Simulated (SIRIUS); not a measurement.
**Energy of TiB₂ along an even scaling of the cell**

System: TiB₂ (P6/mmm, 3 atoms in the cell).
Method: Kohn-Sham DFT of a periodic cell, PBE, dojo-sr-pbe-0.4.1-standard, no spin polarisation (SIRIUS 7.10.0).

The 7 runs differ only in the geometry, by an even scaling of the cell at fixed fractional positions. The structure derives from an entry of the Crystallography Open Database.

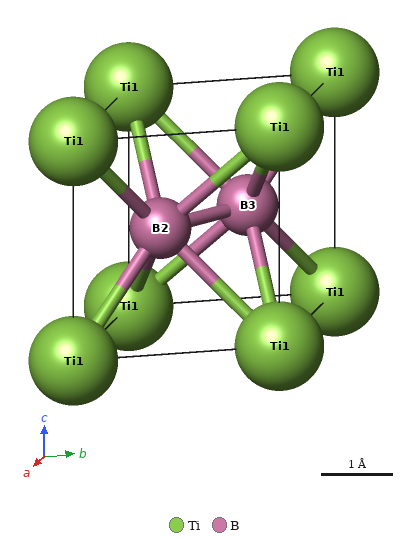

Figure 1. The structure of run 4 (ball-and-stick view of the cell of the calculation, seen slightly off an axis; atoms are numbered from 1 in the order of the input).

**Input of run 4**
```
{
  "control": {
    "processing_unit": "cpu",
    "verbosity": 2,
    "num_bands_to_print": 16,
    "print_forces": true,
    "print_stress": true
  },
  "parameters": {
    "electronic_structure_method": "pseudopotential",
    "xc_functionals": ["XC_GGA_X_PBE", "XC_GGA_C_PBE"],
    "gk_cutoff": 9.2,
    "pw_cutoff": 18.4,
    "ngridk": [10, 10, 8],
    "shiftk": [0, 0, 0],
    "smearing": "fermi_dirac",
    "smearing_width": 0.0018374661,
    "num_bands": 16,
    "num_mag_dims": 0,
    "num_dft_iter": 100,
    "energy_tol": 1e-08,
    "density_tol": 1e-06
  },
  "iterative_solver": {
    "type": "davidson",
    "min_tolerance": 1e-10
  },
  "mixer": {
    "type": "anderson",
    "beta": 0.7,
    "max_history": 8
  },
  "settings": {
    "tol_ne": 1e-10
  },
  "unit_cell": {
    "lattice_vectors": [
      [5.724358376716, 0.0, 0.0],
      [-2.862179188358, 4.95743977452, 0.0],
      [0.0, 0.0, 6.100791820742]
    ],
    "atom_coordinate_units": "lattice",
    "atom_types": ["Ti", "B"],
    "atom_files": {
      "B": "B.json",
      "Ti": "Ti.json"
    },
    "atoms": {
      "Ti": [
        [0.0, 0.0, 0.0]
      ],
      "B": [
        [0.6666666667, 0.3333333333, 0.5],
        [0.3333333333, 0.6666666667, 0.5]
      ]
    }
  }
}
```

Command:
```bash
upf_to_json B.upf
upf_to_json Ti.upf
OMP_NUM_THREADS=1 sirius.scf --input=sirius.json --output=out.json --task=0
```

Lattice vectors (Å) and fractional positions of run 4:
```
   3.029200    0.000000    0.000000
  -1.514600    2.623364    0.000000
   0.000000    0.000000    3.228400
Ti  0.000000  0.000000  0.000000
B   0.666667  0.333333  0.500000
B   0.333333  0.666667  0.500000
```

Run 6 differs from it as follows:
```diff
-      [5.724358376716, 0.0, 0.0],
-      [-2.862179188358, 4.95743977452, 0.0],
-      [0.0, 0.0, 6.100791820742]
+      [5.799687520298, 0.0, 0.0],
+      [-2.899843760054, 5.022676726506, 0.0],
+      [0.0, 0.0, 6.181074603947]
```

**Results, with one run withheld**

```csv
run,volume per atom (Å³),"free energy per atom, from the lowest run given (meV)",pressure (GPa)
1,8.039,27.87,18.03
2,8.210,12.15,11.50
3,8.381,3.07,5.59
4,8.552,0.00,0.22
5,8.723,2.40,−4.65
6,8.894,?,?
7,9.065,21.61,−13.09
```

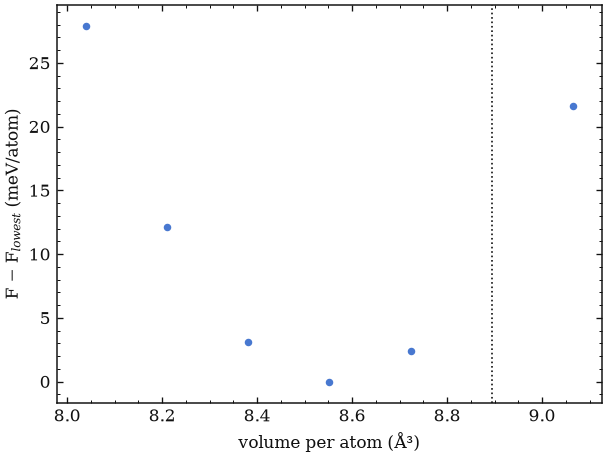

Figure 2. Free energy per atom of the runs given; the dotted line marks run 6.

Estimate the energy of run 6 from the others.

A cubic polynomial in V^(−2/3) (the Birch–Murnaghan form), fitted to the 6 runs given, misses them by under 0.01 meV per atom. With x = V^(−2/3) − 0.24040 Å⁻², it reads F = 0.53824 + 761.58 x + 2.678e+05 x² − 85609 x³ (meV per atom). At run 6 it gives 9.75 meV per atom, and the run itself gives 9.75. The slope of the fit gives a pressure −dF/dV of −9.07 GPa there, and the run prints −9.08 GPa. The fit has its minimum at 8.560 Å³ per atom, where V d²F/dV² gives 255 GPa. Cell shape and fractional positions are held, so this is the stiffness under even scaling; the relaxed bulk modulus wasn't computed.

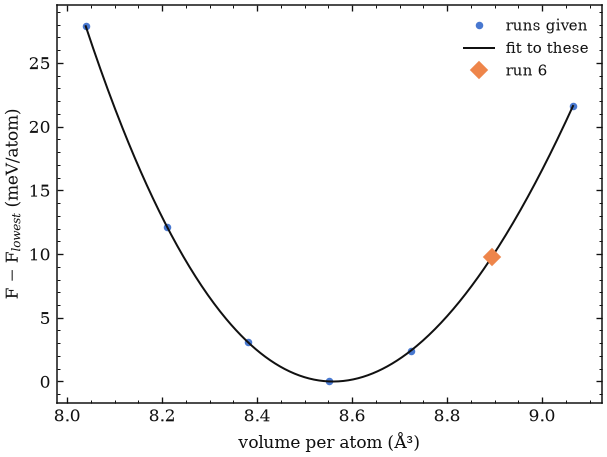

Figure 3. The fit and the withheld run.

**Some lines of the output (run 6)**
```
[...]
[find] Total energy                   :     -65.35314019 (Ha),    -130.70628037 (Ry)
[find] Free energy (E-TS)             :     -65.35337751 (Ha),    -130.70675502 (Ry)
[find] Efermi                         :       0.53288002
[find] Total energy                   :     -65.35314020 (Ha),    -130.70628040 (Ry)
[find] Free energy (E-TS)             :     -65.35337752 (Ha),    -130.70675505 (Ry)
[find] Efermi                         :       0.53288010
[find] Total energy                   :     -65.35314020 (Ha),    -130.70628041 (Ry)
[find] Free energy (E-TS)             :     -65.35337753 (Ha),    -130.70675506 (Ry)
[find] Efermi                         :       0.53287975
[find] Total energy                   :     -65.35314021 (Ha),    -130.70628041 (Ry)
[find] Efermi                         :       0.53287969
[find] Efermi                         :       0.53287965
[find] Efermi                         :       0.53287964
[find] Efermi                         :       0.53287963
```

Timing: 7 timed runs behind this (PBE single point; inputs of 3 atoms) took 56 to 68 s of wall time each (median 57 s), on one thread of Arm Neoverse V2. The hosts were shared with other jobs.
